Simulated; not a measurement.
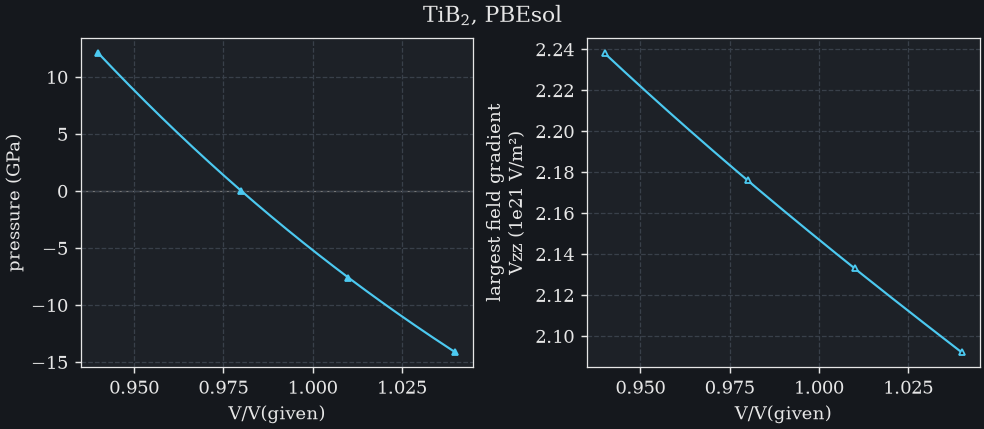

The plot gives the computed pressure and largest field gradient Vzz against V/V(given) for TiB₂, space group P6/mmm (No. 191).

Cell as given: a = 3.029 Å, b = 3.029 Å, c = 3.228 Å, α = 90.00°, β = 90.00°, γ = 120.00°; 3 atoms.

Calculation: periodic Kohn-Sham DFT of a crystal at fixed atoms, scaled to the stated factor times the given cell; pressure positive in compression. Level: PBEsol.

```tsv
setting	value
method	all-electron PAW
relativity	scalar
k mesh	14×14×11
occupations	Fermi–Dirac
smearing width	0.03 eV
nucleus	Gaussian
```

V(given) is 8.55 Å³/atom.

What does the pressure do across the range?

It falls from 12.1 GPa at V/V(given) 0.94 to −14.2 GPa at 1.04, and changes sign near 0.98.

How does the largest field gradient Vzz vary with V/V(given)?

It falls from 2.238 1e21 V/m² at V/V(given) 0.94 to 2.092 1e21 V/m² at 1.04.

Keep in mind: no gap: field gradients move with the k mesh; the atomic fractions, and in a volume scan the shape, are frozen while scaling, which makes layered, chain and framework solids too stiff.

Timing: 4 timed runs behind this (inputs of 3 atoms) took 8.3 to 12 s of wall time each, on one thread of Intel Xeon Platinum 8488C (Sapphire Rapids). Launch command: `dft run input.yaml --threads 1 --pin off --max-ram 4096MiB --backend cpu --events-out ev --progress --plain --runs-dir out`. The hosts were shared, and the program was a development build.
